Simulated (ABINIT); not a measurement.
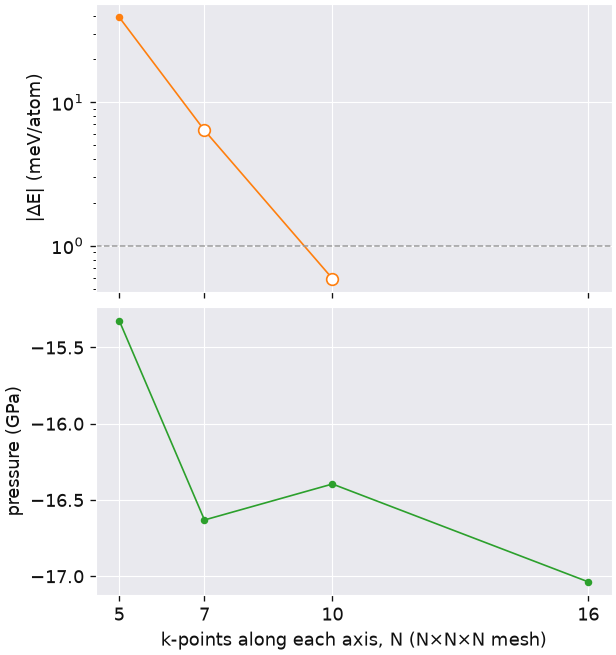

Convergence test: the k-point mesh is varied and all else is held.
- system: V (Im-3m, 1 atom in the cell)
- method: ABINIT 10.8.3, Kohn-Sham DFT of a periodic cell, LDA, JTH PAW LDA v2.0; cutoff 408.17 eV, Fermi–Dirac smearing of 0.05 eV, collinear spins
ΔE is the free energy less its value at the densest setting, 16×16×16.
Dashed lines or grey bands mark the tolerance: 1 meV/atom.
On logarithmic panels, open markers lie below the reference value and filled ones above.

From which setting is the free energy converged to 1 meV/atom?

The free energy is within 1 meV/atom of the densest setting's value from 10×10×10 on. That rests on a single mesh and may be a chance crossing. It is off by 39 meV/atom at 5×5×5 and 6.4 meV/atom at 7×7×7. The system is metallic at this level, and the Fermi surface makes the k-point sum converge slowly and unevenly.

How does the pressure behave (tolerance 0.1 GPa)?

The pressure at the last setting but one, 10×10×10, is still more than 0.1 GPa from the densest setting's value, so the scan doesn't show it converged. It is −15.32 GPa at 5×5×5, −16.63 GPa at 7×7×7, −16.40 GPa at 10×10×10 and −17.04 GPa at 16×16×16.

Time and hardware: 4 timed runs behind this (LDA single point) took 2.4 to 19 s of wall time each, on one thread of Arm Neoverse V2. Launch command: `abinit run.abi > log 2>&1`. The hosts were shared, so the times are rough.
